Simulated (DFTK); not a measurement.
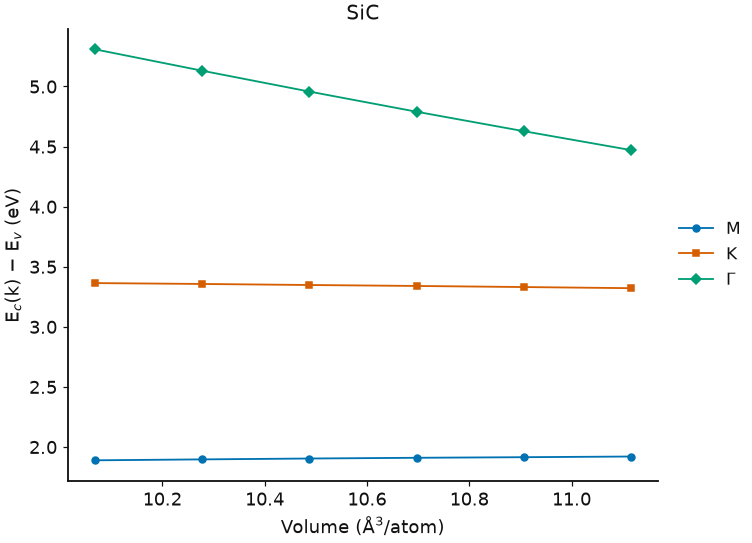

Lowest conduction level at each named k point, counted from the valence-band top at Γ.

System: SiC, space group P6_3mc, 12 atoms in the cell. The cell is scaled at fixed shape and fractional positions. At 10.70 Å³/atom, a = 3.115 Å, c = 15.270 Å (hexagonal axes). Method: AM05, PseudoDojo 0.4 stringent (PBEsol), no spin polarisation, no spin-orbit coupling, 6×6×1 k mesh, 1116 eV cutoff (DFTK 0.8.2).

How does each level move from 10.07 Å³/atom to 11.12 Å³/atom?

Answer. M rises by 0.03 eV, K falls by 0.04 eV and Γ falls by 0.84 eV.

Which of these conduction levels is lowest, and does that change?

Answer. The lowest is the one at M, over the whole range, so among these points the gap stays indirect.

What are the deformation potentials dE/d ln V?

Answer. Straight lines against ln V have slopes of +0.3 eV at M, −0.4 eV at K and −8.5 eV at Γ.

The values:
| volume | M (eV) | K (eV) | Γ (eV) |
| --- | --- | --- | --- |
| 10.07 Å³/atom | 1.89 | 3.36 | 5.31 |
| 10.28 Å³/atom | 1.90 | 3.36 | 5.13 |
| 10.49 Å³/atom | 1.90 | 3.35 | 4.96 |
| 10.70 Å³/atom | 1.91 | 3.34 | 4.79 |
| 10.91 Å³/atom | 1.91 | 3.33 | 4.63 |
| 11.12 Å³/atom | 1.92 | 3.32 | 4.47 |

The potentials were made for another functional. LDA, GGA and most meta-GGA functionals understate gaps. A mesh with an odd division misses points of the zone boundary, where a smaller gap can lie.

Run times: 6 timed runs behind this (AM05 single point; inputs of 12 atoms) took 88 s to 1.9 min of wall time each (median 95 s), on one thread of Intel Xeon 6975P-C (Granite Rapids). Launch command: `julia --threads=1 run.jl`. The hosts were shared with other jobs.
